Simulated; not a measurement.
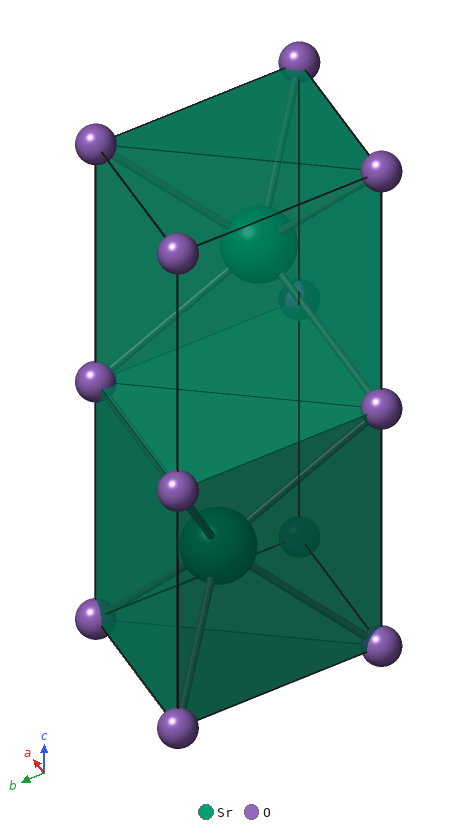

Structure drawing (polyhedral), viewed from a general direction. Atoms at the boundary of the conventional unit cell (the box) are drawn once for each face, edge or corner they touch.

SrO, space group P6_3/mmc (No. 194), a = 3.55 Å, b = 3.55 Å, c = 6.22 Å, α = 90.00°, β = 90.00°, γ = 120.00°.

Computational set-up: DFT LDA, scalar-relativistic, plane waves, PAW, 420 eV cutoff, k-point mesh 9×9×4, Gaussian smearing of 0.05 eV, no spin polarisation.

Predict the gap.

A semiconductor at this level, with a gap of 2.87 eV on the k-mesh (the true edges may lie between mesh points, so the gap can be somewhat smaller).

What pressure does the cell stand under at this volume?

The computed pressure is -5.6 GPa (stretched: it would shrink). The stress isn't hydrostatic: its largest component is 6.3 GPa in size.

It goes back to a structure listed in the Materials Project. Earlier steps of the study may have refined or changed the cell and positions. The program was used for an electronic-structure calculation on it.

At this level of theory the cell isn't at rest (stretched, at -6 GPa), so its distances can differ from those at equilibrium, the more so the softer the solid.

The LDA single point behind this (4 atoms in its input) needed 2 s on one thread (processor not recorded). The program was a development build.
